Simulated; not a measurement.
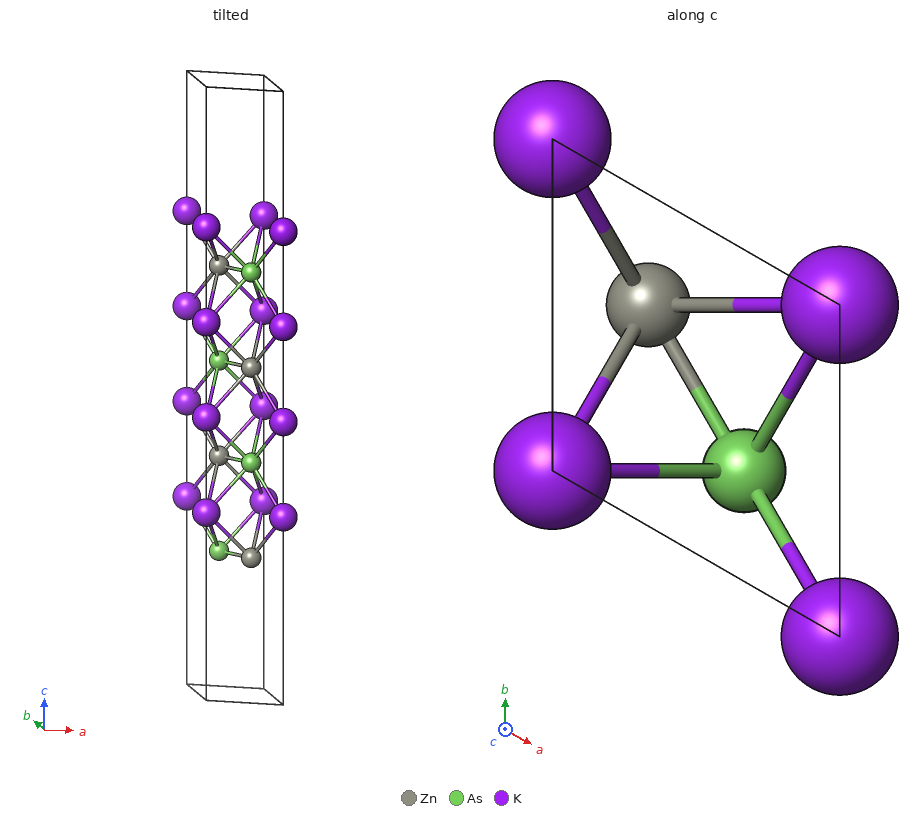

Ball-and-stick drawing of the structure, looking slightly off an axis and along the c axis. The lines enclose the simulation cell; boundary atoms appear with their images.

Formula: KZnAs. Content of the cell: 4 K, 4 Zn, 4 As (Z = 4). Coordination numbers (contacts within bonding distance): K 6 to 12 (mean 10.5), Zn 6 to 9 (mean 8.2) and As 6 to 9 (mean 8.2). The contacts within bonding distance build KZnAs layers parallel to (001).

Its origin is a structure based on an entry of the Crystallography Open Database, from which, or from its relaxed cell, a slab was cut. Earlier steps of the study may have refined or changed the cell and positions. A calculation with the program used it as input.

Timing: the PBEsol single point behind this (12 atoms in its input) needed 99 s of wall time on one thread (processor not recorded). The program was a development build.
